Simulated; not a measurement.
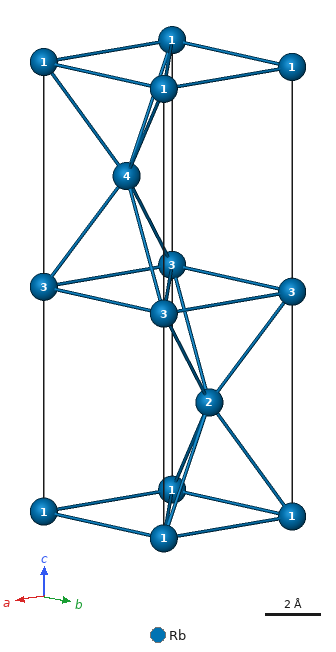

The starting point is a symmetric starting cell of Rb (made from another compound by putting Rb in place of Cs). Style: ball-and-stick. Shown: the cell of the calculation, from a free direction.

Theory: DFT PBEsol, scalar-relativistic, plane waves, PAW. Settings: plane-wave cutoff 420 eV; k-point mesh 9 × 9 × 4; occupations gaussian; smearing width 0.1 eV; no spin polarisation.

Now this is done to it. All lengths are scaled by −1.5 % (volume −4.3 %), the atoms keeping their fractional coordinates. No relaxation follows. The starting cell wasn't computed here and needn't be at equilibrium, so the pressure needn't be due to the change alone.

What is the effect?

Answer. The pressure is −0.3 GPa (not all of it need come from the change, since the unchanged cell can be under pressure at this level too). All forces vanish by symmetry. Some distances before and after: Rb–Rb 5.304 → 5.227 Å, Rb–Rb 5.237 → 5.161 Å. The space group stays P6_3/mmc (No. 194).

Drawn alike, the variant:

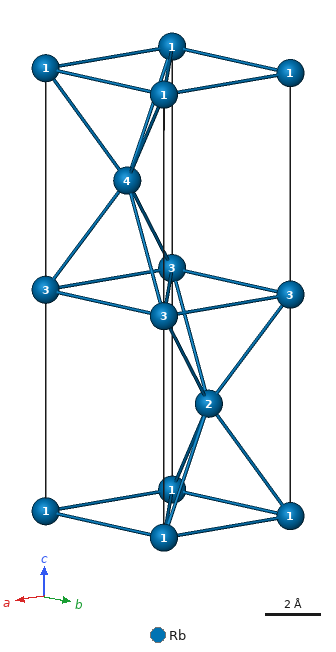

Run time: the PBEsol single point behind this (4 atoms in its input) took 33 s (wall time) on one thread (processor not recorded). Launch command: `dft run input.yaml --threads 1 --pin off --max-ram 1331MiB --backend cpu --events-out ev --progress --plain --runs-dir out`. The program was a development build.
